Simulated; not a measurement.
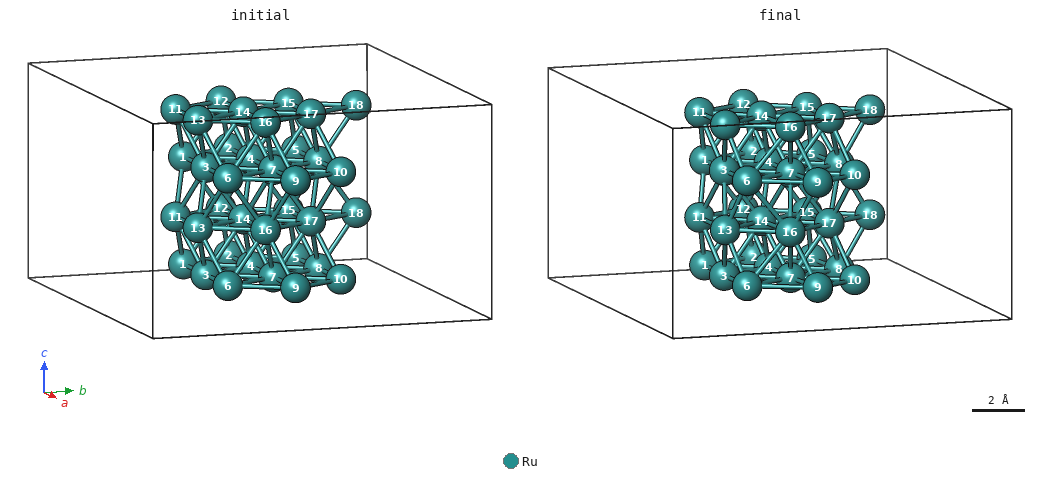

The structure of a wire of composition Ru before (left) and after (right) a relaxation, at one scale.

A ball-and-stick model of the 2 repeat of the cell, with the vacuum cut short, seen slightly off an axis.

Case: wire along [0 0 1], 18 atoms a period.

Level of theory: DFT PBEsol, scalar-relativistic, plane waves, PAW. Set-up: plane-wave cutoff 420 eV; k-point mesh 1 × 1 × 13; occupations gaussian; smearing width 0.05 eV; no spin polarisation; cell relaxed at fixed a, b, alpha, beta, gamma; force threshold 0.02 eV/Å; at most 45 steps.

### What changed between the two?

The largest moves relative to the centre of the atoms, 0.31 Å, are those of Ru11 and Ru13. Along the periodic axis the drawn cell goes c 8.504 → 8.318 Å (−2.2 %). Some distances before and after: Ru11–Ru13 2.690 → 3.104 Å, Ru2–Ru5 2.690 → 2.321 Å, Ru1–Ru11 2.633 → 2.384 Å, Ru8–Ru18 2.633 → 2.432 Å. Among the angles between lasting bonds that change: Ru8–Ru18–Ru8 107.7° → 117.5°, Ru16–Ru9–Ru16 107.7° → 116.5°, Ru2–Ru5–Ru8 120.0° → 128.2°. Over 14 accepted moves (18 points after the start) the energy falls by 2.859 eV per cell of the calculation. The largest force component goes from 3 to 0.012 eV/Å. The line search rejected the trial steps at points 12, 14, 16 of the run, counted from 0. At 1 point the geometry stayed and the basis and grid were re-selected for the new cell (energy shift of 2.0 meV per cell of the calculation at most each time).

Run time: the PBEsol cell relaxation behind this (18 atoms in its input) took 5.5 min (wall time) on 4 threads of AMD EPYC 9R45 (Zen 5), with a peak memory of 4 GiB. Command: `dft run input.yaml --threads 4 --pin off --max-ram 11264MiB --backend cpu --events-out ev --progress --plain --runs-dir out`. The host was shared, and the program was a development build.
